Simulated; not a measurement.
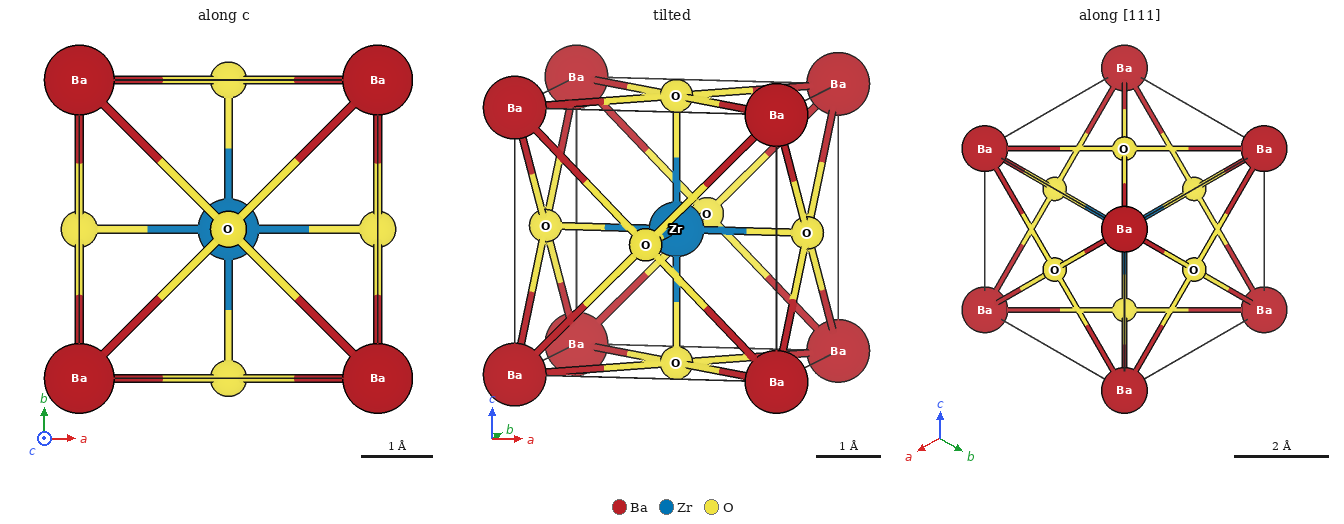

Crystal structure, ball-and-stick style, seen along the c axis, slightly off an axis and along [111]. The wireframe shows the conventional unit cell.

Find the formula by counting the atoms in the cell.

BaZrO3. The cell holds 1 Ba, 1 Zr, 3 O, counting shared atoms by their share.

What lattice type does the structure have?

Primitive cubic.

State the space group and its number.

Pm-3m (No. 221), with Ba on 1a, Zr on 1b and O on 3c.

Give the prototype.

Cubic perovskite.

Give the coordination environment of Zr.

Each Zr has six O in an octahedral arrangement at about 2.1 Å.

Describe the bonded network.

The bonds build a three-dimensional framework.

Provenance: a structure listed in the Materials Project. Earlier steps of the study may have refined or changed the cell and positions. It was run through an electronic-structure code as a DFT input.

Run time: a run of the PBE single point behind this (40 atoms in its input) needed 5.3 s of wall time on 4 threads of Arm Neoverse V1, with a peak memory of 0.98 GiB. The host was shared, so the time is rough. The program was a development build.
